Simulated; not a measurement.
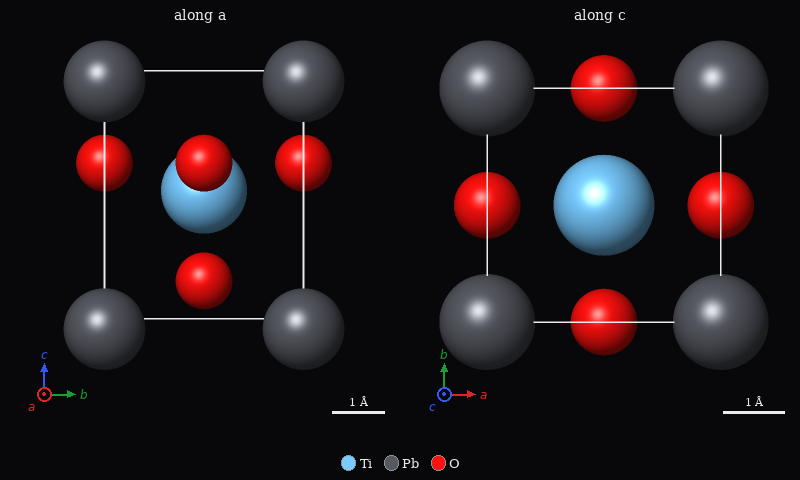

Spheres-only representation of a periodic structure, projected along the a axis and along the c axis. The wireframe shows the conventional unit cell.

TiPbO3, space group P4mm (No. 99), a = 3.84 Å, b = 3.84 Å, c = 4.78 Å, α = 90.00°, β = 90.00°, γ = 90.00°.

All computed values are from the program, DFT PBE, scalar-relativistic, plane waves, PAW. Settings: 420 eV cutoff, an 8×8×6 k-point grid, Gaussian smearing of 0.02 eV, no spin polarisation.

### How large a gap does the method give, if there is one?

A semiconductor at this level, with a gap of 1.97 eV on the k-mesh (the true edges may lie between mesh points, so the gap can be somewhat smaller).

The initial geometry was a structure based on an entry of the Crystallography Open Database. Relaxation method: unnamed code, DFT PBE, scalar-relativistic, plane waves, PAW.

Timing: the PBE cell relaxation behind this (5 atoms in its input) took 5.7 s (wall time) on 4 threads of Intel Xeon at 2.8 GHz (Skylake/Cascade Lake), with a peak memory of 0.48 GiB. The host was shared, so the time is rough. The program was a development build.
